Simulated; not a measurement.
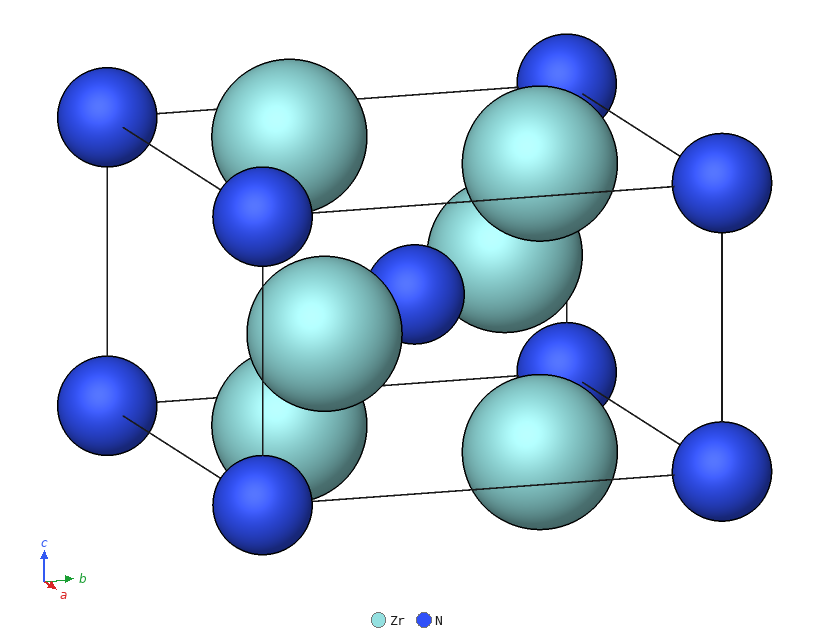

An orthographic spheres-only view of the structure, slightly off an axis. Thin lines show the conventional unit cell, with boundary atoms drawn in all their periodic places. Cell: a = 5.42 Å, b = 5.42 Å, c = 3.30 Å, α = 90.00°, β = 90.00°, γ = 90.00°.

The model was built from a structure listed in the Materials Project. Earlier steps of the study may have refined or changed the cell and positions. A calculation with the program used it as input.

Question: Give a description of the structure.

Answer: The compound is Zr$_{2}$N. The structure has P4_2/mnm (No. 136) symmetry and a primitive tetragonal lattice. The cell comprises 2 formula units: 4 Zr, 2 N.

Method: DFT r2SCAN, scalar-relativistic, plane waves, PAW; a cutoff energy of 500 eV, an 8×8×10 k-point grid, Gaussian smearing of 0.1 eV, no spin polarisation.

Question: Is the electronic structure metallic or gapped?

Answer: No gap: in this calculation bands cross the Fermi level.

Question: Give the Bader charge of each element.

Answer: Zr +1.00 e; N -2.00 e.

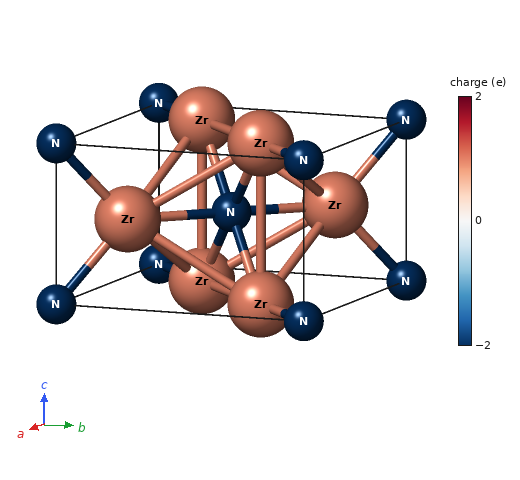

The atoms coloured by those charges. The run's cell of 6 atoms is drawn.

Question: Is this an equilibrium geometry for the method given?

Answer: No. The largest force is 0.04 eV/Å, on Zr. The pressure is -0.6 GPa, so the cell would contract.

The r2SCAN single point behind this (6 atoms in its input) took 3.6 min of wall time on one thread of Intel Xeon at 2.7 GHz, with a peak memory of 1 GiB. Launch command: `dft run input.yaml --threads 1 --pin off --max-ram 2560MiB --backend cpu --events-out ev --progress --plain --runs-dir out`. The host was shared with other jobs. The program was a development build.
